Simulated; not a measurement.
The coordinates of a crystal:

```xyz
9
Lattice="3.9176 0.0000 0.0000 -1.9588 3.3927 0.0000 0.0000 0.0000 27.7948" Properties=species:S:1:pos:R:3 pbc="T T T"
P     0.0000    2.2618    7.7083
In    1.9588    1.1309    8.9403
P     0.0000    0.0000   10.8028
In    0.0000    2.2618   12.2738
P     1.9588    1.1309   13.8974
In    0.0000    0.0000   15.5210
P     0.0000    2.2618   16.9920
In    1.9588    1.1309   18.8545
P     0.0000    0.0000   20.0865
```

Question: Before looking at a picture, describe the arrangement of atoms.

Answer: Formula: In₄P₅. In the cell are 4 In, 5 P, which makes 1 formula unit. Each In atom has six P in a distorted octahedral arrangement at 2.58 to 2.93 Å around it. P takes three kinds of site: two a cell with three In in a trigonal pyramidal arrangement at 2.58 Å; two a cell with six In in a distorted octahedral arrangement at 2.70 to 2.93 Å; one a cell with six In in an octahedral arrangement at 2.78 Å. The contacts within bonding distance build In4P5 layers parallel to (001).

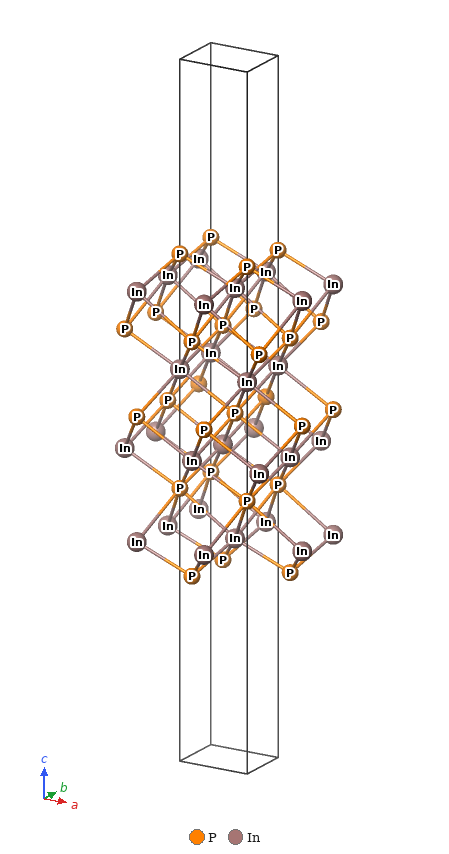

An orthographic ball-and-stick view of the structure, slightly off an axis. One simulation cell is framed, with atoms on its boundary repeated. Neighbours across the faces are drawn wherever a bond reaches them.

The cell started as a structure based on an entry of the Crystallography Open Database, from which, or from its relaxed cell, a slab was cut. The atoms were relaxed in a fixed cell with the program, DFT PBE, scalar-relativistic, plane waves, PAW.

The PBE relaxation behind this (9 atoms in its input) needed 2 min on one thread of Intel Xeon Platinum 8375C (Ice Lake), with a peak memory of 0.62 GiB. The command was `dft run input.yaml --threads 1 --pin off --max-ram 2560MiB --backend cpu --events-out ev --progress --plain --runs-dir out`. The host was shared, and the program was a development build.
